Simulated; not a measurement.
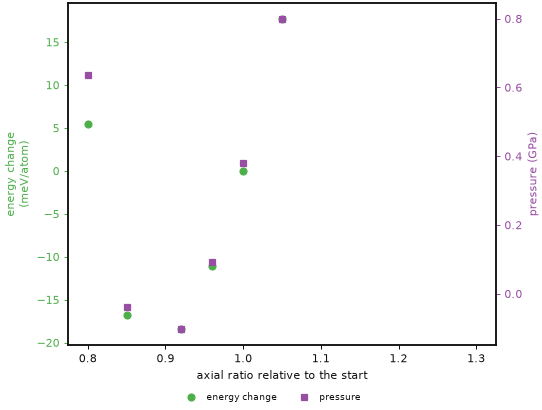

The plot gives the computed energy change and pressure against relative axial ratio for AlNi, space group Cmmm (No. 65).

Structure:
```yaml
crystal:
  lattice:
    - [1.93869, -1.95319, 0.00000]
    - [1.93869, 1.95319, 0.00000]
    - [0.00000, 0.00000, 3.09943]
  atoms:
    - { symbol: Al, position: [0.00000, 0.00000, 0.00000] }
    - { symbol: Ni, position: [0.50000, 0.50000, 0.50000] }
```

How it was computed, with an electronic-structure code: deformation of a crystal at fixed volume, lengths along the axis scaled against those across it, fractional coordinates fixed, by plane-wave density functional theory with PAW datasets, free energies less that of the undisturbed cell, pressure positive in compression; scalar-relativistic. Level: PBEsol, no spin polarisation.

wave cutoff 420 eV; k mesh 20×20×18; occupations Gaussian; smearing width 0.15 eV; k shift (0, 0, 0) (mesh steps); start as given; path axial; axis direction (0, 0, 1) (Cartesian unit vector).

The points at relative axial ratio 1.10, 1.20 and 1.30 are left out of the plot. What values does the calculation give there?

| axial ratio relative to the start | energy change (meV/atom) | pressure (GPa) |
| --- | --- | --- |
| 1.10 | 39 | 1.211 |
| 1.20 | 92 | 2.013 |
| 1.30 | 169 | 3.131 |

Caveats: no spin polarisation, a magnetic state may lie lower; reference crystal is not relaxed; the atomic fractions, and in a volume scan the shape, are frozen while scaling, which makes layered, chain and framework solids too stiff.

Cost: 9 of the runs behind this (PBEsol single point; inputs of 2 atoms) needed 19 to 28 s of wall time each (median 22 s), on one thread of Intel Xeon Platinum 8375C (Ice Lake). Launch command: `dft run input.yaml --threads 1 --pin off --max-ram 2560MiB --backend cpu --events-out ev --progress --plain --runs-dir out`. The hosts were shared, so the times are rough. The program was a development build.
